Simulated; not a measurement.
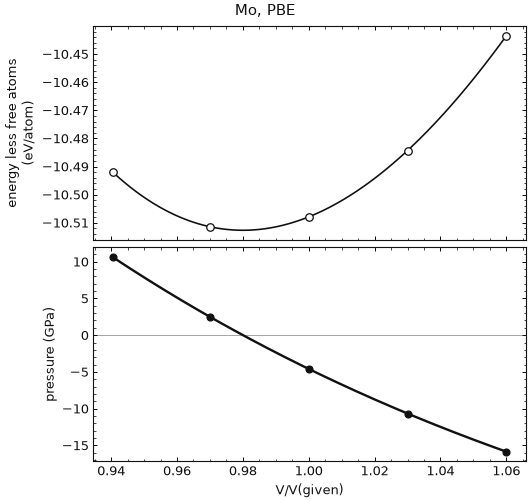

Plotted: energy less free atoms and pressure against V/V(given) for Mo, space group Fm-3m (No. 225).

Cell as given: a = 2.850 Å, b = 2.850 Å, c = 2.850 Å, α = 60.00°, β = 60.00°, γ = 60.00°; 1 atom.

Calculation: periodic Kohn-Sham DFT of a crystal at fixed atoms, scaled to the stated factor times the given cell; pressure positive in compression, energy less spherical unpolarised free atoms. Level: PBE.

```csv
setting,value
method,all-electron LAPW
relativity,scalar
k mesh,17×17×17
occupations,Fermi–Dirac
smearing width,0.08 eV
basis error target,0.25 (meV/atom)
nucleus,Gaussian
```

V(given) is 16.36 Å³/atom.

Give the fitted equation-of-state parameters.

Answer. A third-order Birch–Murnaghan fit gives V0 = 16.04 Å³/atom, B0 = 237 GPa and B′ = 4.1.

Read off the course of the pressure.

Answer. It falls from 10.6 GPa at V/V(given) 0.941 to −15.8 GPa at 1.060, and changes sign near 0.981.

Timing: 5 timed runs behind this took 8.2 to 10 s of wall time each (median 8.5 s), on one thread (processor not recorded). The program was a development build.
